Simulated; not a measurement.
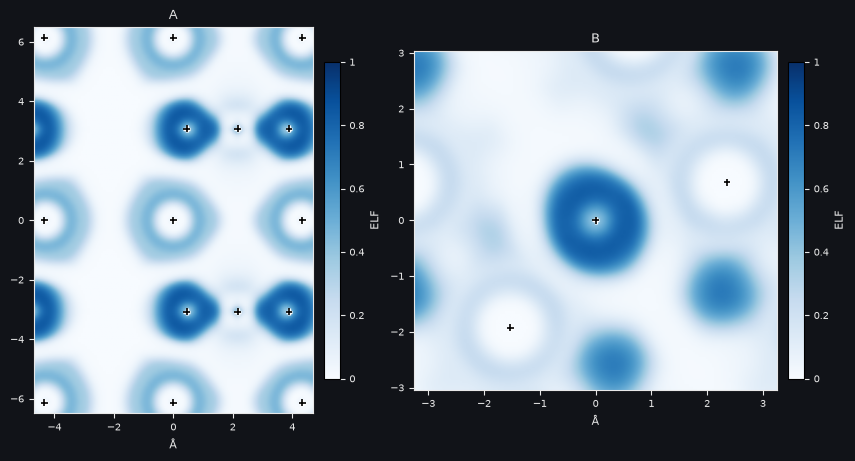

The electron localisation function of 2 systems, each on a plane through atoms (crosses mark nuclei in the plane).

These are results of DFT PBE, scalar-relativistic, plane waves, PAW, not measurements.

System 1: Sn4O8F (cell charge −1, with a compensating background) (cell with a defect), the (11̄0) plane of the calculation cell. 

```xyz
13
Lattice="0.0000 4.8272 -3.2382 0.0000 -4.8272 -3.2382 -4.8272 0.0000 3.2382" Properties=species:S:1:pos:R:3 pbc="T T T"
Sn   -2.2770   -2.5576   -1.6158
Sn   -2.4246    2.4472   -1.6149
Sn   -4.6763    0.0145   -3.1272
Sn   -0.0262   -0.1280   -3.1268
O    -3.8634   -1.0713   -1.4819
O    -3.6210   -0.6344    1.6780
O    -1.0789    0.5259   -4.7977
O    -0.8402    0.9593   -1.4817
O    -3.3678    1.4585   -0.0214
O    -2.9381    1.2207   -3.1833
O    -1.7708   -1.3260   -3.1836
O    -1.3347    3.2577   -3.2589
F    -4.7688   -2.4645    0.8738
```

System 2: Tl2SiF6, the (110) plane of the conventional cell. Space group Fm-3m; a structure from a database of computed crystals, not necessarily the ambient phase; started from the database_225 prototype, which need not be the ambient phase.

```
CELL_PARAMETERS angstrom
8.68646 0.00000 0.00000
0.00000 8.68646 0.00000
0.00000 0.00000 8.68646
ATOMIC_POSITIONS crystal
Tl 0.25000 0.25000 0.25000
Tl 0.75000 0.75000 0.25000
Tl 0.75000 0.25000 0.75000
Tl 0.25000 0.75000 0.75000
Tl 0.75000 0.25000 0.25000
Tl 0.25000 0.75000 0.25000
Tl 0.25000 0.25000 0.75000
Tl 0.75000 0.75000 0.75000
Si 0.00000 0.00000 0.00000
Si 0.50000 0.50000 0.00000
Si 0.50000 0.00000 0.50000
Si 0.00000 0.50000 0.50000
F 0.50000 0.00000 0.30197
F 0.00000 0.50000 0.30197
F 0.00000 0.00000 0.80197
F 0.50000 0.50000 0.80197
F 0.50000 0.30197 0.00000
F 0.00000 0.80197 0.00000
F 0.00000 0.30197 0.50000
F 0.50000 0.80197 0.50000
F 0.00000 0.19803 0.00000
F 0.50000 0.69803 0.00000
F 0.50000 0.19803 0.50000
F 0.00000 0.69803 0.50000
F 0.00000 0.00000 0.19803
F 0.50000 0.50000 0.19803
F 0.50000 0.00000 0.69803
F 0.00000 0.50000 0.69803
F 0.80197 0.00000 0.00000
F 0.30197 0.50000 0.00000
F 0.30197 0.00000 0.50000
F 0.80197 0.50000 0.50000
F 0.19803 0.00000 0.00000
F 0.69803 0.50000 0.00000
F 0.69803 0.00000 0.50000
F 0.19803 0.50000 0.50000
```

### Which map belongs to which system?

Panel A is system 2, Tl2SiF6: the plane holds Tl, Si and F. Si–F (1.72 Å): the ELF peaks at about 0.80 between the atoms. Panel B is system 1, Sn4O8F: the plane holds Sn and F. Sn–F (2.45 Å): the ELF is about 0.10 at the midpoint: no localised pair shows between them.

Wall-clock times: PBE cell relaxation (9 atoms), 19 s on one thread of Arm Neoverse V1; PBE relaxation (13 atoms), 60 s on 4 threads of Intel Xeon Platinum 8488C (Sapphire Rapids). Launch command of the longer: `dft run input.yaml --threads 4 --pin off --max-ram 8192MiB --backend cpu --events-out ev --progress --plain --runs-dir out`. This isn't a like-for-like benchmark. The hosts were shared with other jobs. The program was a development build.
